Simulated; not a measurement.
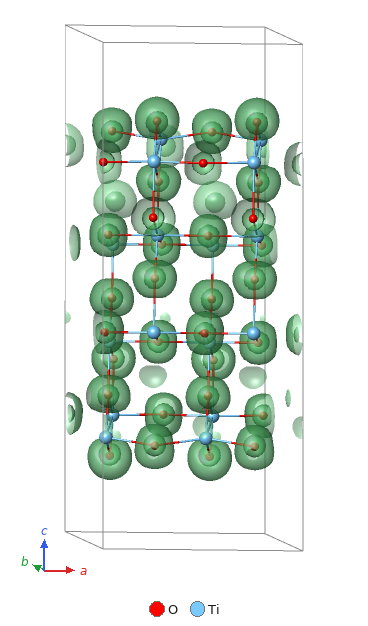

The picture shows: TiO₂ (slab). Isosurface of the ELF at 0.75 (green), seen slightly off an axis. Only the valence region is drawn (cores and ρ < 0.01 e/Å³ removed). Sticks mark near contacts.

Computed without spin polarisation.

All numbers below come from DFT PBE, scalar-relativistic, plane waves, PAW.

In a PAW calculation such maps are meaningful between the atoms, not at the nuclei.

What do the ELF domains correspond to?

At this value the surface marks out 16 regions wrapped around O (the valence shell of each), counted in one cell of 24 atoms. Counts are for one cell; the picture repeats the cell along the surface. Profiles from the grid: Ti–O (1.78 Å): the ELF peaks at about 0.80 in the valence shell of O, 0.6 Å from its nucleus, and is about 0.30 at the midpoint (no localised pair shows between them). Ti–Ti (2.85 Å): the ELF is about 0.15 at the midpoint; no localised pair shows between them.

Timing: the PBE relaxation behind this (24 atoms in its input) took 8.7 min (wall time) on 2 threads of Intel Xeon 6975P-C (Granite Rapids), with a peak memory of 1.9 GiB. The host was shared with other jobs. The program was a development build.
